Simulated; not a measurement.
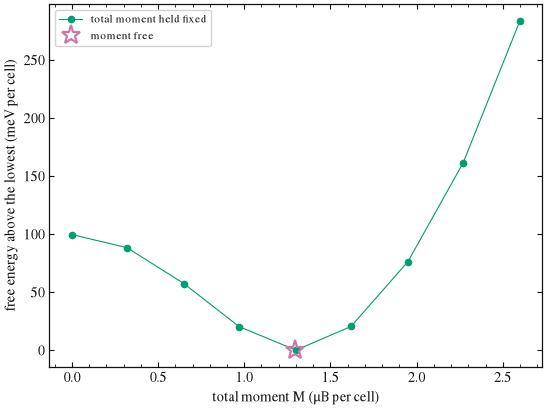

Fixed-spin-moment scan.
VPt$_{3}$ (Pm-3m, 4 atoms in the cell); DFT, LDA, PAW, plane waves, scalar-relativistic; cutoff 420 eV, 7×7×7 k-mesh, Fermi–Dirac smearing of 0.1 eV, collinear spins.

### Which total moment is preferred in this cell?

Among the held moments the energy is lowest at M = 1.3 μB. The best free run ends at M = 1.3 μB, at or below every held value. Antiparallel orders weren't tried, and these are the states found from these starts; lower ones may exist.

### How far does the point at M = 0 lie above the minimum?

About 100 meV per cell. That run is non-magnetic, so this is the energy of forming the moments.

Cost: 11 timed runs behind this (inputs of 4 atoms) needed 1.5 to 4.2 s of wall time each (median 2.9 s), on 2 threads (processor not recorded). The program was a development build.
